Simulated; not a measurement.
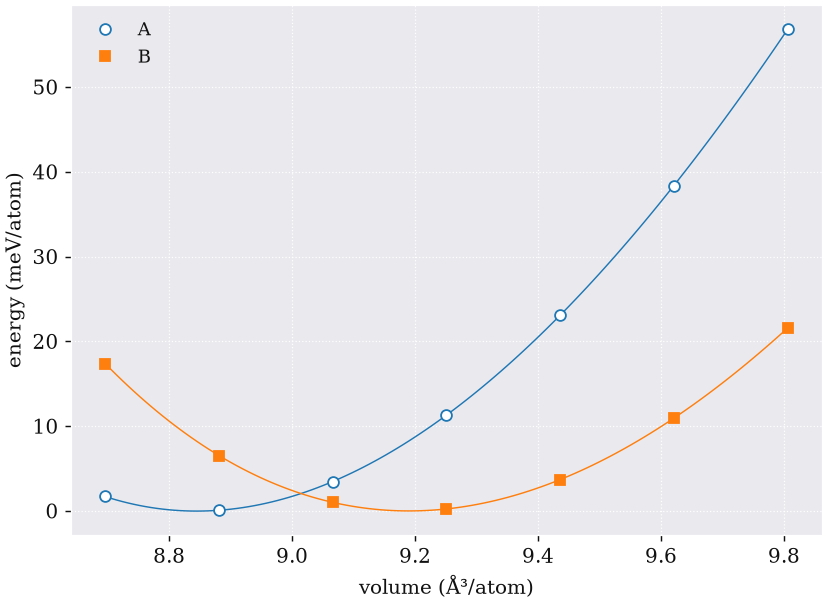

The figure compares two calculations of the energy against volume, each curve from its own zero. The first is for NaCoO₂, space group R-3m (No. 166).

The cell holds 4 atoms.

How it was computed, with an electronic-structure code: plane-wave DFT, collinear spins; energies at scaled volumes of the given cell, shape and fractions fixed, counted from the fit's minimum, third-order Birch-Murnaghan fit. Level: LDA, collinear spin.

- k mesh: 11×11×11
- occupations: Fermi–Dirac
- smearing width: 0.05 eV
- potentials: built-in PAW
- wave cutoff: 420 eV
- density cutoff: 1680 eV

In the second, the level changes from LDA to PBEsol.

Q: Which of A and B is the second calculation, and what did the change do?

A: B. The equilibrium volume rises from 8.85 to 9.19 Å³/atom (+3.8 %) and the bulk modulus falls from 212 to 189 GPa (−11 %).

For both, limits of the calculation: the atomic fractions, and in a volume scan the shape, are frozen while scaling, which makes layered, chain and framework solids too stiff.

V0 and the bulk modulus come from third-order Birch–Murnaghan fits.

Wall-clock times with 4 atoms in the input: PBEsol single point (7 runs), 11 to 17 s each; LDA single point (7 runs), 9.1 to 17 s each; LDA equation of state, 94 s; PBEsol equation of state, 99 s. They ran on 2 threads of Intel Xeon at 2.7 GHz. Each time covers all that its run computed. The hosts were shared with other jobs. The program was a development build.
